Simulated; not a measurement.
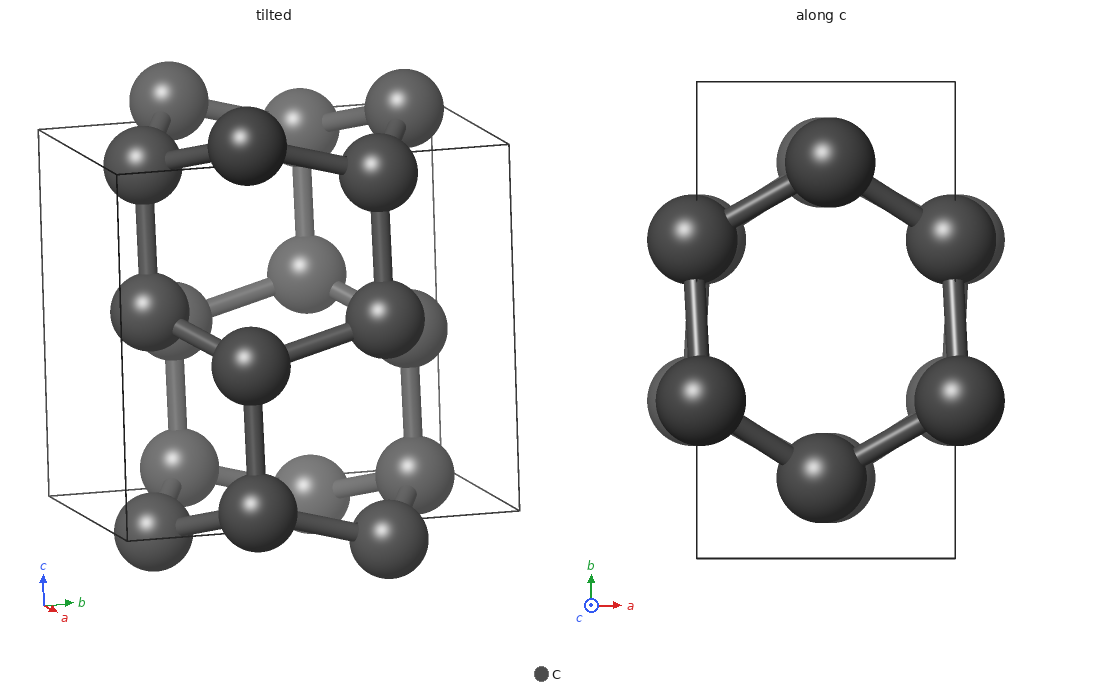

A ball-and-stick rendering, viewed slightly off an axis and along the c axis. One conventional unit cell is framed, with atoms on its boundary repeated.

C, space group C2/c (No. 15), a = 2.40 Å, b = 4.40 Å, c = 3.90 Å, α = 90.00°, β = 94.81°, γ = 90.00°.

The numbers come from DFT PBE, scalar-relativistic, plane waves, PAW, using a kinetic-energy cutoff of 420 eV, k-points about 0.27 Å⁻¹ apart, Gaussian smearing of 0.02 eV, no spin polarisation.

Predict the gap.

A semiconductor at this level, with a gap of 1.26 eV on the k-mesh (the true edges may lie between mesh points, so the gap can be somewhat smaller).

Give the pressure and its sign.

The computed pressure is 62.8 GPa (compressed: it would expand). The stress isn't hydrostatic: its largest component is 110.4 GPa in size.

Its origin is an entry, possibly a prediction, of the Crystallography Open Database. The cell was then strained or its atoms displaced on purpose. A calculation with the program used it as input.

At this level of theory the cell isn't at rest (compressed, at 63 GPa and force components up to 3.6 eV/Å), so its distances can differ from those at equilibrium, the more so the softer the solid.

The PBE single point behind this (4 atoms in its input) took 7.6 s of wall time on one thread (processor not recorded). Command: `dft run input.yaml --threads 1 --pin off --max-ram 1331MiB --backend cpu --events-out ev --progress --plain --runs-dir out`. The program was a development build.
